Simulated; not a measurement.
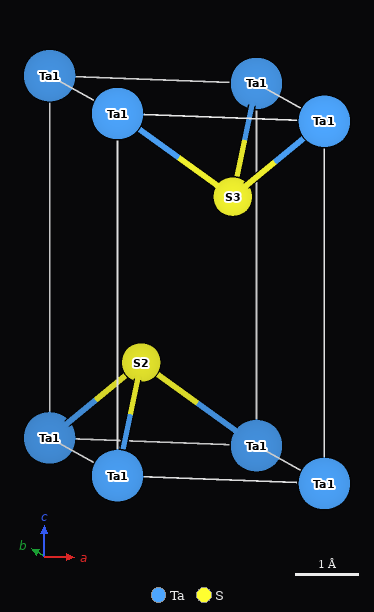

The starting point is a symmetric starting cell of TaS2. Style: ball-and-stick. Shown: the cell of the calculation, slightly off an axis.

Method: DFT PBEsol, scalar-relativistic, plane waves, PAW. Set-up: plane-wave cutoff 420 eV; k-point mesh 15 × 15 × 8; occupations gaussian; smearing width 0.1 eV; no spin polarisation.

The variant: The cell is strained by +5.8 % along c and −0.2 % across it (volume +5.5 %) and the S atoms are displaced by 0.04 Å relative to the cell: S2 0.04 Å along +c. No relaxation follows. The starting cell wasn't computed here and needn't be at equilibrium, so the pressure needn't be due to the change alone.

Question: What is the effect?

Answer: Near-neighbour distances before and after: S–Ta 2.426 → 2.501 Å. The space group stays P-3m1 (No. 164). The pressure is −6.0 GPa (not all of it need come from the change, since the unchanged cell can be under pressure at this level too). The principal stresses (compression positive) are −8.2 GPa along c and −4.9 GPa across it. The largest forces, 0.88 eV/Å, act on S2 and S3; on S2 it points along −c. The forces point straight back along the displacements (cosine −1.00).

The changed structure in the same view:

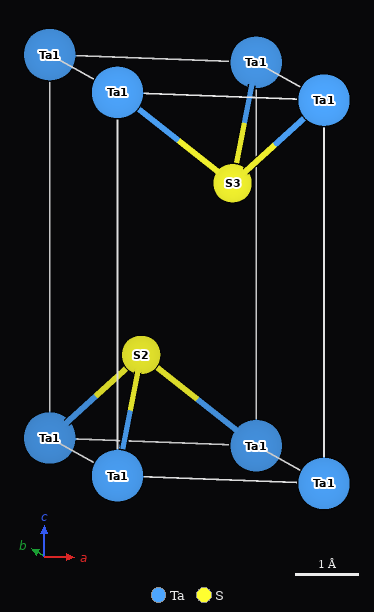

Cost: the PBEsol single point behind this (3 atoms in its input) took 18 s on one thread (processor not recorded). Launch command: `dft run input.yaml --threads 1 --pin off --max-ram 1331MiB --backend cpu --events-out ev --progress --plain --runs-dir out`. The program was a development build.
